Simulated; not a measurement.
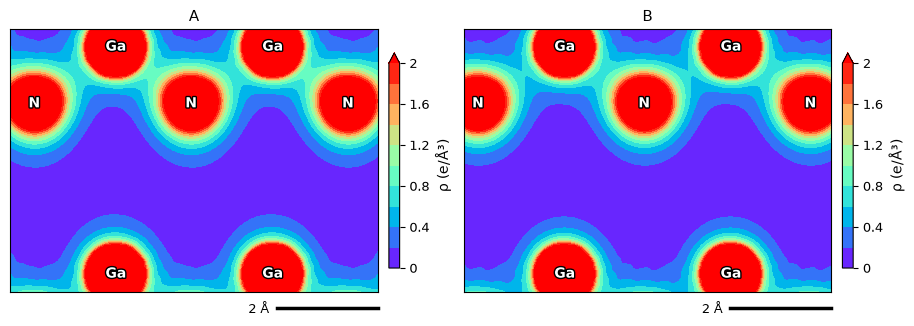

GaN. The valence pseudo-density of two cells that differ in size and shape, on the (11̄0) plane of each (indices in the axes of the calculation cell), at one length scale and on one colour scale: B has 12.2 Å³ an atom and A 10.8.

Method: DFT PBEsol, scalar-relativistic, plane waves, PAW.

Core electrons are frozen (PAW), and the valence fields are smoothed inside the atomic spheres.

The larger cell:

```xyz
2
Lattice="0.0000 2.2490 2.2490 2.4064 0.0000 2.2490 2.4064 2.2490 0.0000" Properties=species:S:1:pos:R:3 pbc="T T T"
Ga    0.0140    2.2490    2.2490
N     3.5400    3.3734    3.3734
```

The smaller cell: a = 3.181 Å, b = 3.107 Å, c = 3.107 Å, α = 61.57°, β = 59.22°, γ = 59.22°.

**What does the compression do to the bonding and the properties?**

From the larger cell to the smaller, the shortest Ga–N contact goes from 1.94 to 1.88 Å, and the density at its midpoint from 0.75 to 0.85 e/Å³; the pressure goes from −11 to 10 GPa; the Kohn–Sham gap goes from 1.0 eV to 1.9 eV.

Time and hardware: two timed runs behind this (PBEsol single point; inputs of 2 atoms) took 15 s of wall time each, on one thread of Arm Neoverse N1. The hosts were shared with other jobs. The program was a development build.
